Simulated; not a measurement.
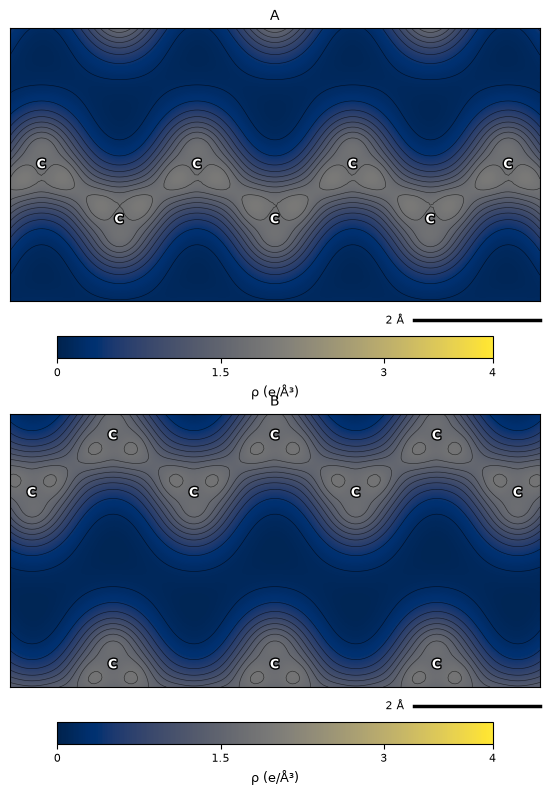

C. The valence electron density of two cells that differ in size, on the (11̄0) plane of each (indices in the axes of the calculation cell), at one length scale and on one colour scale; one has 5.3 and the other 6.0 Å³ an atom.

These are results of Kohn-Sham DFT of a periodic cell, revPBE0, built-in PAW, not measurements.

Core electrons are frozen (PAW), and the valence fields are smoothed inside the atomic spheres.

The larger cell:

```cif
data_structure
_symmetry_space_group_name_H-M 'P 1'
_symmetry_Int_Tables_number 1
_cell_length_a 2.5715
_cell_length_b 2.5715
_cell_length_c 2.5715
_cell_angle_alpha 60.000
_cell_angle_beta 60.000
_cell_angle_gamma 60.000
_cell_volume 12.02
loop_
_atom_site_label
_atom_site_type_symbol
_atom_site_fract_x
_atom_site_fract_y
_atom_site_fract_z
_atom_site_occupancy
C1 C 0.75000 0.75000 0.75000 1
C2 C 0.50000 0.50000 0.50000 1
```

The smaller cell: a = 2.471 Å, b = 2.471 Å, c = 2.471 Å, α = 60.00°, β = 60.00°, γ = 60.00°.

**Which is the denser cell? Describe the effect of the change.**

Panel A is the smaller cell, by 11 % in volume. From the larger cell to the smaller, the shortest C–C contact goes from 1.57 to 1.51 Å, and the density at its midpoint from 1.6 to 1.8 e/Å³; the pressure goes from −28 to 26 GPa; the Kohn–Sham gap goes from 6.0 eV to 6.3 eV.

Of two timed runs behind this (revPBE0 single point; inputs of 2 atoms), the shorter needed 3.8 s of wall time and the longer 4 s, on 2 threads of Arm Neoverse V1. Launch command: `dft run input.yaml --threads 2 --pin off --max-ram 5632MiB --backend cpu --events-out ev --progress --plain --runs-dir out`. The hosts were shared, and the program was a development build.
